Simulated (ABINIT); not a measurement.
System: ScAs, space group Fm-3m (No. 225).

Starting cell:
```yaml
crystal:
  lattice:
    - [0.00000, 2.73200, 2.73200]
    - [2.73200, 0.00000, 2.73200]
    - [2.73200, 2.73200, 0.00000]
  atoms:
    - { symbol: As, position: [0.50000, 0.50000, 0.50000] }
    - { symbol: Sc, position: [0.00000, 0.00000, 0.00000] }
```

Calculation (ABINIT 10.8.3): plane-wave DFT, no spin polarisation; energies at scaled volumes of the given cell, shape and fractions fixed, counted from the fit's minimum, third-order Birch-Murnaghan fit. Level: PBE.

- k mesh: 8×8×8
- occupations: Fermi–Dirac
- smearing width: 0.05 eV
- potentials: JTH PAW PBE v2.0
- wave cutoff: 408.2 eV
- program settings: ecut fine grid 816.342 eV

What does the calculation give for the energy and pressure against volume? The volume takes the values 19.17, 19.58, 19.98, 20.39, 20.80, 21.21, 21.61 Å³/atom.

A third-order Birch–Murnaghan fit gives V0 = 20.62 Å³/atom, B0 = 86.2 GPa and B′ = 3.9. The energy is 31.13 meV/atom at volume 19.17 Å³/atom and 11.87 meV/atom at 21.61 Å³/atom; the lowest computed point is at volume 20.80 Å³/atom (0.39 meV/atom), in a single well. The pressure falls from 7.18 GPa at volume 19.17 Å³/atom to −3.76 GPa at 21.61 Å³/atom, and changes sign near 20.61 Å³/atom.

```tsv
volume (Å³/atom)	energy (meV/atom)	pressure (GPa)
19.17	31.13	7.18
19.58	15.58	4.88
19.98	5.61	2.80
20.39	0.73	0.92
20.80	0.39	-0.80
21.21	4.24	-2.35
21.61	11.87	-3.76
```

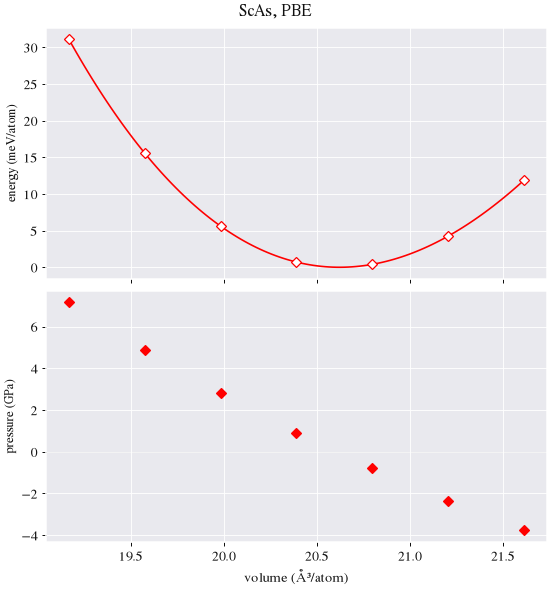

Caveats: pressures at fixed basis lie under the slope of the energies.

Run time: the PBE equation of state behind this (2 atoms in its input) needed 88 s on one thread of Arm Neoverse V1. Command: `abinit run.abi > log 2>&1`. The host was shared, so the time is rough.
